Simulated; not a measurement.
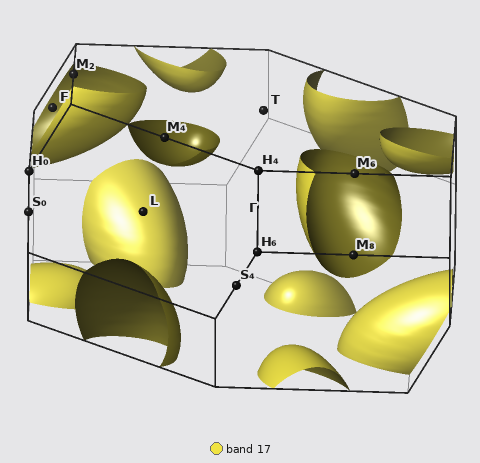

Constant-energy surfaces of NaLaS$_{2}$ (R-3m), 0.30 eV above the conduction-band minimum (one colour a band).

Level of theory: DFT PBE, scalar-relativistic, plane waves, PAW; levels and slopes on a dense k mesh at the converged density. No spin polarisation. k mesh for the levels: 18×18×18. Cell and positions as given, without relaxation. The cell comes from a database of computed structures, not from a measurement.

Masses come from a second pass at points close to the extrema; at the energies drawn a band may no longer be parabolic.

Describe the band extrema that these surfaces surround.

Band 17 forms the conduction edge. Within this energy: three equivalent minima at F, principal masses 0.50, 0.54 and 1.92 mₑ.

And the gap?

The gap is indirect, 2.56 eV at this level of theory (semilocal functionals give gaps that are too small, and can reorder valleys that lie close).

Spin-orbit coupling, left out here, can change the gap, its kind, the place of the band edges and the masses, since the compound holds La.

Run time: the run behind this (4 atoms in its input) took 73 s (wall time) on one thread of Arm Neoverse V2, with a peak memory of 0.84 GiB. The command was `dft run input.yaml --threads 1 --pin off --max-ram 3072MiB --backend cpu --events-out ev --progress --plain --runs-dir out`. The host was shared, and the program was a development build.
